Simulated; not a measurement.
**Geometry relaxation of Ni (part 2 of 2)**

The same run, continued: Ni (1 atom in the cell); DFT PBE, scalar-relativistic, plane waves, PAW, spin-polarised; cutoff 420 eV, 22×22×22 k-mesh, Gaussian smearing of 0.1 eV, collinear spins. The structure derives from a Materials Project entry.

Geometry of the input (Å; fractional positions):
```
-1.3837  1.3837  1.3837
1.3837  -1.3837  1.3837
1.3837  1.3837  -1.3837
Ni 0.0000  0.0000  0.0000
```

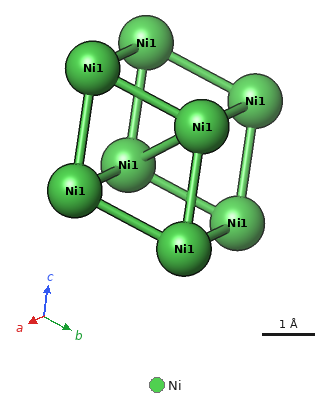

Fig. 1: The geometry at step 2 of the log (ball-and-stick view of the cell of the calculation, seen slightly off an axis; atoms are numbered from 1 in the order of the input).

What the program printed, continued:
```
SCF iter   1: F=—  HF=-5839.625321 eV  |F-HF|=—  |Δ(HF+E_count)|=         —  Δρ=2.33e-4 (↑2.33e-4 ↓1.45e-4)  dr2=9.30e-6  dr2_m=2.33e-7  M=0.552 μB ∫|m|=0.618 μB  β_m=0.65  ethr=6.51e-8  ⟨swp⟩=2.1  Hψ=55006  notcnv=0
preconditioner: auto → none  [metal: Δε(μ)=0.007 eV  Ē_g=16.760 eV  σ=0.100 eV  W_gap=0.04  n_scr=0 (ndim 8)  ℏωp=35.4 eV  f_vac=0.000  D(μ)=1.42/eV (n_scr^D=18)]
SCF iter   2: F=—  HF=-5839.625325 eV  |F-HF|=—  |Δ(HF+E_count)|=   4.68e-6  Δρ=3.37e-4 (↑3.04e-4 ↓3.37e-4)  dr2=2.36e-5  dr2_m=3.43e-8  M=0.552 μB ∫|m|=0.619 μB  β_m=0.30  ethr=5.17e-8  ⟨swp⟩=2.1  Hψ=14500  notcnv=0
SCF iter   3: F=—  HF=-5839.625318 eV  |F-HF|=—  |Δ(HF+E_count)|=   7.51e-6  Δρ=3.34e-5 (↑3.34e-5 ↓3.10e-5)  dr2=2.25e-8  dr2_m=9.42e-8  M=0.552 μB ∫|m|=0.619 μB  β_m=0.55  ethr=5.17e-8  ⟨swp⟩=2.2  Hψ=12971  notcnv=0
SCF iter   4: F=—  HF=-5839.625319 eV  |F-HF|=—  |Δ(HF+E_count)|=   1.02e-6  Δρ=4.42e-5 (↑8.10e-6 ↓4.42e-5)  dr2=1.68e-7  dr2_m=4.19e-8  M=0.552 μB ∫|m|=0.619 μB  β_m=0.78  ethr=1.25e-10  ⟨swp⟩=2.0  Hψ=15205  notcnv=0
SCF iter   5: F=—  HF=-5839.625319 eV  |F-HF|=—  |Δ(HF+E_count)|=   4.54e-7  Δρ=3.53e-5 (↑1.58e-5 ↓3.53e-5)  dr2=1.61e-7  dr2_m=1.05e-8  M=0.552 μB ∫|m|=0.619 μB  β_m=0.89  ethr=1.25e-10  ⟨swp⟩=2.0  Hψ=12538  notcnv=0
SCF iter   6: F=—  HF=-5839.625320 eV  |F-HF|=—  |Δ(HF+E_count)|=   1.14e-7  Δρ=2.17e-6 (↑2.17e-6 ↓3.52e-7)  dr2=2.61e-10  dr2_m=1.49e-10  M=0.552 μB ∫|m|=0.619 μB  β_m=0.94  ethr=1.25e-10  ⟨swp⟩=2.0  Hψ=15211  notcnv=0
SCF iter   7: F=-5839.625320 eV  HF=-5839.625320 eV  |F-HF|=4.58e-9  |Δ(HF+E_count)|=   1.19e-9  Δρ=5.70e-6 (↑3.65e-6 ↓5.70e-6)  dr2=5.77e-9  dr2_m=1.24e-10  M=0.552 μB ∫|m|=0.619 μB  ethr=1.45e-12  ⟨swp⟩=1.6  Hψ=26648  notcnv=0
SCF 4 converged in 7 iterations: F = -5839.625320 eV  dr2 = 5.77e-9
relax step   4: F+E_penalty+E_count = -5839.62531953 eV  Δ(F+E_penalty+E_count) = -3.926e-6 eV  max|allowed force component| = 0.000e0 eV/Å  Δτ_max = 0.0000 Å  P = +0.009 GPa  Ω = 10.982 Å³  energy of the carried Pulay correction = -1.678e-4 eV  (7 SCF iters, dr2 threshold 1.00e-7 eV, accepted)
Initial wavefunctions: pseudopotential atomic-orbital guess (no wavefunctions were taken with the density)
iter 1 solved again at ethr=3.28e-7 eV; its pass at ethr=3.10e-3 eV (dr2=5.90e-5 eV) is discarded
SCF iter   1: F=—  HF=-5839.624881 eV  |F-HF|=—  |Δ(HF+E_count)|=         —  Δρ=7.60e-4 (↑7.31e-4 ↓7.60e-4)  dr2=5.54e-6  dr2_m=1.65e-6  M=0.552 μB ∫|m|=0.619 μB  β_m=0.65  ethr=3.28e-7  ⟨swp⟩=2.1  Hψ=66189  notcnv=0
preconditioner: auto → none  [metal: Δε(μ)=0.006 eV  Ē_g=16.757 eV  σ=0.100 eV  W_gap=0.04  n_scr=0 (ndim 8)  ℏωp=35.4 eV  f_vac=0.000  D(μ)=1.42/eV (n_scr^D=18)]
SCF iter   2: F=—  HF=-5839.625384 eV  |F-HF|=—  |Δ(HF+E_count)|=   5.03e-4  Δρ=2.67e-4 (↑2.58e-4 ↓2.67e-4)  dr2=8.62e-7  dr2_m=2.02e-7  M=0.552 μB ∫|m|=0.619 μB  β_m=0.60  ethr=3.08e-8  ⟨swp⟩=1.0  Hψ=9189  notcnv=0
SCF iter   3: F=—  HF=-5839.625452 eV  |F-HF|=—  |Δ(HF+E_count)|=   6.78e-5  Δρ=9.96e-5 (↑9.96e-5 ↓8.82e-5)  dr2=1.44e-6  dr2_m=1.33e-8  M=0.552 μB ∫|m|=0.619 μB  β_m=0.44  ethr=4.79e-9  ⟨swp⟩=2.0  Hψ=14651  notcnv=0
SCF iter   4: F=—  HF=-5839.625454 eV  |F-HF|=—  |Δ(HF+E_count)|=   1.96e-6  Δρ=1.52e-5 (↑9.63e-6 ↓1.52e-5)  dr2=1.63e-8  dr2_m=2.82e-9  M=0.552 μB ∫|m|=0.619 μB  β_m=0.72  ethr=4.79e-9  ⟨swp⟩=2.1  Hψ=12637  notcnv=0
SCF iter   5: F=—  HF=-5839.625454 eV  |F-HF|=—  |Δ(HF+E_count)|=   1.35e-7  Δρ=6.92e-6 (↑1.54e-6 ↓6.92e-6)  dr2=4.58e-9  dr2_m=8.59e-10  M=0.552 μB ∫|m|=0.619 μB  β_m=0.86  ethr=9.06e-11  ⟨swp⟩=2.3  Hψ=12812  notcnv=0
SCF iter   6: F=—  HF=-5839.625454 eV  |F-HF|=—  |Δ(HF+E_count)|=   1.02e-8  Δρ=7.79e-7 (↑7.79e-7 ↓3.51e-7)  dr2=1.20e-11  dr2_m=2.98e-11  M=0.552 μB ∫|m|=0.619 μB  β_m=0.89  ethr=2.54e-11  ⟨swp⟩=2.2  Hψ=13331  notcnv=0
SCF iter   7: F=—  HF=-5839.625450 eV  |F-HF|=—  |Δ(HF+E_count)|=   3.55e-6  Δρ=3.03e-7 (↑3.03e-7 ↓8.83e-8)  dr2=4.54e-12  dr2_m=2.47e-12  M=0.552 μB ∫|m|=0.619 μB  β_m=0.94  ethr=1.00e-12  ⟨swp⟩=2.0  Hψ=12638  notcnv=0
SCF iter   8: F=-5839.625450 eV  HF=-5839.625450 eV  |F-HF|=1.82e-12  |Δ(HF+E_count)|=  6.37e-12  Δρ=1.22e-7 (↑8.25e-8 ↓1.22e-7)  dr2=2.89e-12  dr2_m=5.05e-14  M=0.552 μB ∫|m|=0.619 μB  ethr=1.00e-12  ⟨swp⟩=3.6  Hψ=33875  notcnv=0
SCF 5 converged in 8 iterations: F = -5839.625450 eV  dr2 = 2.89e-12
relax step   5: F+E_penalty+E_count = -5839.62545042 eV  Δ(F+E_penalty+E_count) = -1.309e-4 eV  max|allowed force component| = 0.000e0 eV/Å  Δτ_max = 0.0000 Å  P = -0.015 GPa  Ω = 10.982 Å³  stress off target by 1.47e-2 GPa  SCF on the basis re-selected at this cell (its energy is not comparable with the rows above)  (8 SCF iters)
```

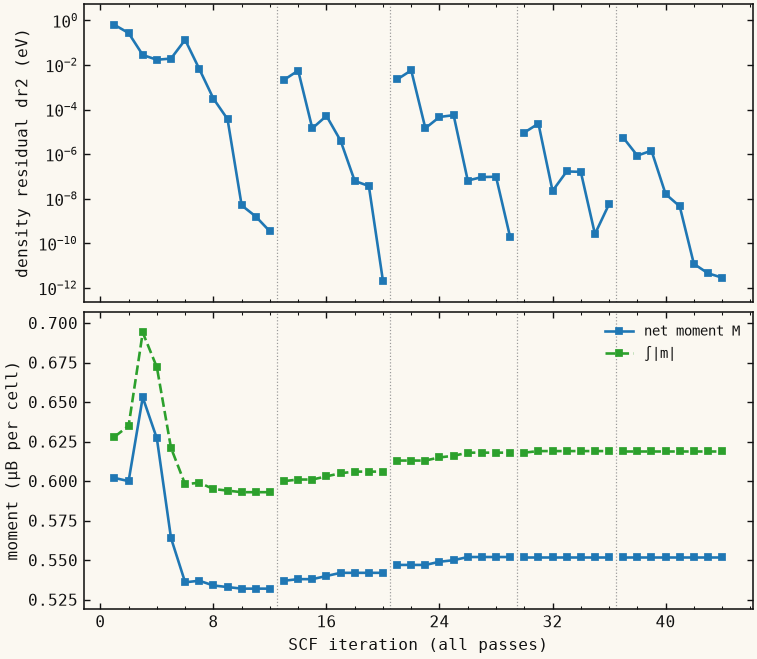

Fig. 2: Convergence of the self-consistent field: density residual dr2 and magnetic moment against the SCF iteration. The dotted lines part the SCF passes of the relaxation: geometry steps, rejected trials and re-solves on a re-selected basis. The 5 passes take 7 to 12 iterations each, 44 in all. The net moment starts and ends at 0.6 μB per cell.

```
basis re-selected at this cell: Δ(F+E_penalty+E_count) = -1.309e-4 eV, ΔP = -0.024 GPa vs the last step (what re-selecting the basis moved, of the pressure what is left beyond the Pulay correction that the steps carried, after the strain that the cell walked since its last selection, with what the two solves' SCF thresholds leave and, on support functions, any second-order correction that the steps lacked; it is no measure of the basis error at this ecutwfc). This SCF's stress stands 1.47e-2 GPa from its target on what of the cell is left free (relax.cell.stress_tol is 5.00e-2 GPa) and its largest allowed force component is 0.00e0 eV/Å (relax.f_tol is 5.00e-3 eV/Å): within both
SCF converged after 8 iterations
Magnetization: 0.5525 μB (9.2762 up, 8.7238 down)
Absolute magnetization: 0.6195 μB (∫|ρ↑−ρ↓|, with the PAW one-centre terms)
Spin contamination: 0.0055 ħ² per cell (⟨S²⟩ above its minimum at these occupations)
Per-site moments (μB) at R_I (Å): [(0.5831934854634313, 1.0004306731799528)]
Free energy (F): -5839.625450 eV
Harris-Foulkes:  -5839.625450 eV  (|F-HF|=1.82e-12)
Internal energy: -5839.618360 eV  (E = F + TS)
E sigma→0 (E₀):  -5839.621905 eV
Entropy (-TS):   -0.007090 eV (-7.090 meV/atom)
Fermi energy:    17.826671 eV
--- Per-component energies (eV) ---
  E_band       = -286.452048
  E_kinetic    = 282.256980
  E_local      = -3454.324456  (includes V_loc(G=0)·N_el)
  E_nonlocal   = 636.616650
  E_hartree    = 1442.364175
  E_xc         = -84.631507
  E_vxc        = -109.121851  (∫ρ·V_xc dr)
  E_paw        = -1630.493243  (= ΣΔE_a)
  E_vpaw       = -526.608099  (= ΣTr[D̂ρ^β])
  E_aug_tail   = 0.000506  (compensation charges beyond the density's cutoff)
  E_ewald      = -3031.407466
  E_smearing   = -0.007090  (= −TS)
  E_closure    = 0.000000  (closes the sum)
  Σ components = -5839.625450   (vs F -5839.625450, Δ=0.00e0)
--- Forces (eV/Å), atoms counted from 1 ---
  atom   1  Ni     0.00000000     0.00000000     0.00000000
  max |Σ_I F_I| component: 1.23e-32 eV/Å
--- Stress (GPa, compression-positive) ---
       -0.014661      -0.000000       0.000000
        0.000000      -0.014661       0.000000
       -0.000000       0.000000      -0.014661
  P = ⅓ Tr σ = -0.0147 GPa (-0.147 kbar)
--- Band table (eV; the first three rows and the last of 656) ---
  k-point 0 ↑: bands = ["-85.5444", "-45.8068", "-45.8068", "-45.8068", "8.9085", "15.5500", "15.5500", "15.5500", "16.9666", "16.9666", "43.9671", "43.9671", "43.9671", "48.6318"]
  k-point 1 ↑: bands = ["-85.5437", "-45.8113", "-45.8084", "-45.8068", "8.9937", "15.5306", "15.5490", "15.5888", "16.9464", "16.9681", "43.2118", "43.8069", "43.8326", "47.9245"]
  k-point 2 ↑: bands = ["-85.5416", "-45.8243", "-45.8129", "-45.8067", "9.2469", "15.4740", "15.5433", "15.7030", "16.8928", "16.9729", "41.4288", "43.2500", "43.4945", "46.6003"]
  k-point 327 ↓: bands = ["-84.7564", "-45.2640", "-45.2640", "-45.2640", "13.9991", "13.9991", "18.3294", "18.3294", "18.3294", "27.5048", "27.5048", "27.5048", "33.4138", "33.4138"]
--- Relaxed structure (4 steps of the walk, 4 accepted, 1 SCFs on fresh bases) ---
  F+E_penalty+E_count = -5839.62545042 eV   max|allowed force component| = 0.000e0 eV/Å   (the final SCF, on the basis selected at the relaxed cell)
  cell:  # Å, volume = 10.9816 Å³
    - [-1.4002398023418285, 1.4002398023418285, 1.4002398023418285]
    - [1.4002398023418285, -1.4002398023418285, 1.4002398023418285]
    - [1.4002398023418285, 1.4002398023418285, -1.4002398023418285]
  atoms:
    - { symbol: Ni, position: [0.0, 0.0, 0.0] }
--- Löwdin populations: 1 site ---
  site symbol       q [e]    m [muB]
     0     Ni     17.7788     0.5762
  spilling = 0.012286 (of n_electrons = 18.000000)
```

File populations.tsv:
```
# site	symbol	l	j	q_up	q_dn
# orbitals = lowdin
# n_electrons = 18.000000
# spilling = 0.012286
0	Ni	0_3S	-	0.997979	0.998031
0	Ni	0_4S	-	0.463312	0.472825
0	Ni	1_3P	-	2.998984	2.998916
0	Ni	2_3D	-	4.717271	4.131526
```

Trajectory as extended XYZ (Å, eV, eV/Å), 5 frames, from step=1 to step=5:
```
1
Lattice="-1.3837 1.3837 1.3837 1.3837 -1.3837 1.3837 1.3837 1.3837 -1.3837" Properties=species:S:1:pos:R:3:forces:R:3 step=1 energy=-5839.61687 pressure_GPa=7.43
Ni    0.0000    0.0000    0.0000    0.0000   0.0000   0.0000
1
Lattice="-1.3915 1.3915 1.3915 1.3915 -1.3915 1.3915 1.3915 1.3915 -1.3915" Properties=species:S:1:pos:R:3:forces:R:3 step=2 energy=-5839.62305 pressure_GPa=3.76
Ni    0.0000    0.0000    0.0000    0.0000   0.0000   0.0000
1
Lattice="-1.3997 1.3997 1.3997 1.3997 -1.3997 1.3997 1.3997 1.3997 -1.3997" Properties=species:S:1:pos:R:3:forces:R:3 step=3 energy=-5839.62532 pressure_GPa=0.23
Ni    0.0000    0.0000    0.0000    0.0000   0.0000   0.0000
1
Lattice="-1.4002 1.4002 1.4002 1.4002 -1.4002 1.4002 1.4002 1.4002 -1.4002" Properties=species:S:1:pos:R:3:forces:R:3 step=4 energy=-5839.62532 pressure_GPa=0.01
Ni    0.0000    0.0000    0.0000    0.0000   0.0000   0.0000
1
Lattice="-1.4002 1.4002 1.4002 1.4002 -1.4002 1.4002 1.4002 1.4002 -1.4002" Properties=species:S:1:pos:R:3:forces:R:3 step=5 energy=-5839.62545 pressure_GPa=-0.01
Ni    0.0000    0.0000    0.0000    0.0000   0.0000   0.0000
```

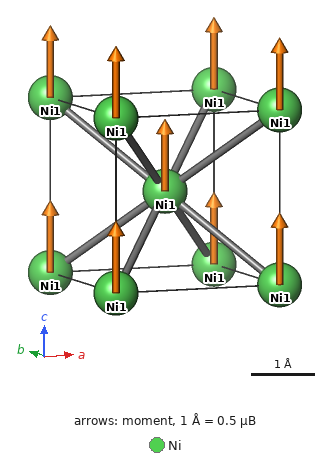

Fig. 3: Magnetic moments of the sites as orange arrows (ball-and-stick view of the cell 2 times as large as that of the calculation, set on its symmetry axes, seen slightly off an axis; atoms are numbered from 1 in the order of the input); small moments hardly show. The run is collinear, so the axis drawn is arbitrary. Site moments: Ni1 (0.58 μB). They are counted near the atoms and needn't add up to the moment of the cell.

A run of the PBE cell relaxation behind this took 41 s (wall time) on one thread of Arm Neoverse V2. Command: `dft run input.yaml --threads 1 --pin off --max-ram 2560MiB --backend cpu --events-out ev --progress --plain --runs-dir out`. The host was shared, and the program was a development build.
